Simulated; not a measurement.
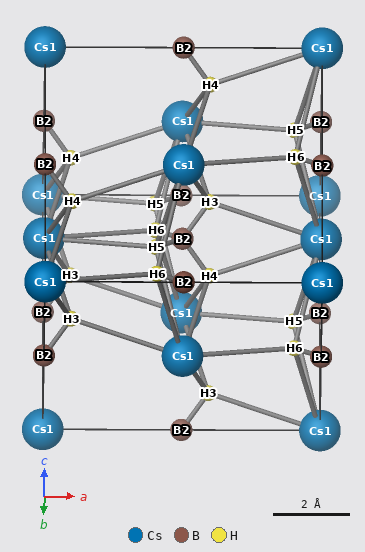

The starting point is solid CsBH₄ (built on the database structure type) at its r2SCAN-relaxed geometry. The picture is a ball-and-stick view of the conventional cell (4 times the calculation's cell), seen from a free direction. Lengths and directions refer to the drawn axes.

The calculation used DFT, HSE06, plane waves, PAW. Set-up: plane-wave cutoff 420 eV; k-point mesh 4 × 4 × 4; occupations fixed; no spin polarisation.

Change: The cell is strained by −0.9 % along a and none across it (volume −0.9 %). The atoms were relaxed with r2SCAN under that strain, and this is a single point on that geometry.

What does the calculation give for the changed structure?

Answer. Near-neighbour distances before and after: Cs–H 3.124 → 3.095 to 3.124 Å. The space group (tolerance 0.01 Å) goes from F-43m (No. 216) to I-4m2 (No. 119). The energy changes by less than 1 meV per atom. Pressure: 0.2 GPa before, 0.4 GPa after. The principal stresses (compression positive) are 0.5 GPa along a and 0.3 GPa across it. The largest forces, 0.01 eV/Å, act on H3, H4, H5 and H6.

Of two timed runs behind this (HSE06 single point; inputs of 6 atoms), the shorter needed 45 s of wall time and the longer 55 s, on 4 threads of Arm Neoverse N1. Launch command: `dft run input.yaml --threads 4 --pin off --max-ram 4608MiB --backend cpu --events-out ev --progress --plain --runs-dir out`. The hosts were shared, and the program was a development build.
